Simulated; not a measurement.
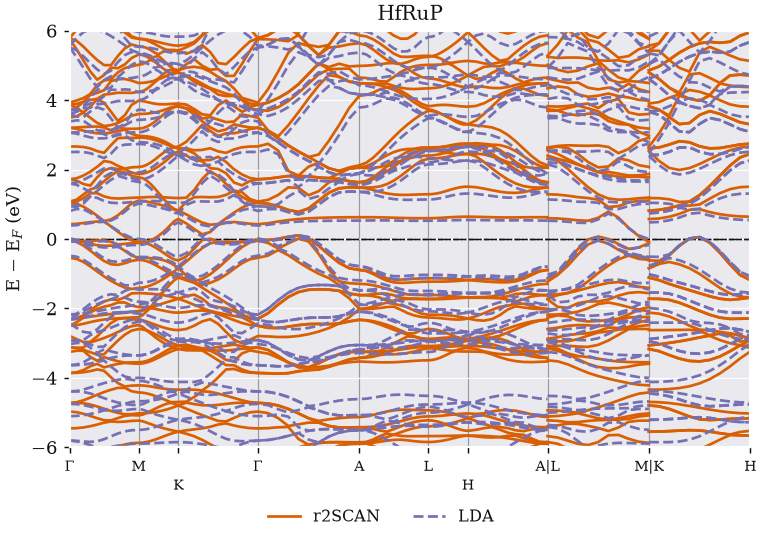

Band structures of HfRuP, space group P-62m, 9 atoms in the cell (a = 6.398 Å, c = 3.767 Å (hexagonal axes)), by two methods on the same cell. Each is counted from its own Fermi level.

> How do the methods compare?

Both give a metal. Levels within 1 eV of the Fermi level in either run differ by 0.07 eV on average and by 0.24 eV at most (at Γ). Filled levels 1 to 5 eV under it lie 0.19 eV higher on average in LDA than in r2SCAN.

Settings. r2SCAN: built-in PAW, no spin polarisation, no spin-orbit coupling, 5×5×7 k mesh, 500 eV cutoff, Fermi-Dirac smearing of 0.05 eV. LDA: built-in PAW, no spin polarisation, no spin-orbit coupling, 5×5×7 k mesh, 420 eV cutoff, Fermi-Dirac smearing of 0.05 eV.

The cell is at 1 GPa in r2SCAN and −8 GPa in LDA. Spin-orbit coupling is left out, which matters for Hf. The PAW data sets were made with another functional. The cell comes from a database of computed structures, and whether it is the stable form of this composition wasn't checked.

Wall time of the runs with 9 atoms in the input: LDA band structure, 63 s on 4 threads of Intel Xeon at 2.5 GHz (Skylake/Cascade Lake); r2SCAN band structure, 80 s on 4 threads of Arm Neoverse V1. The times give a sense of scale, and aren't a controlled comparison. The hosts were shared with other jobs. The program was a development build.
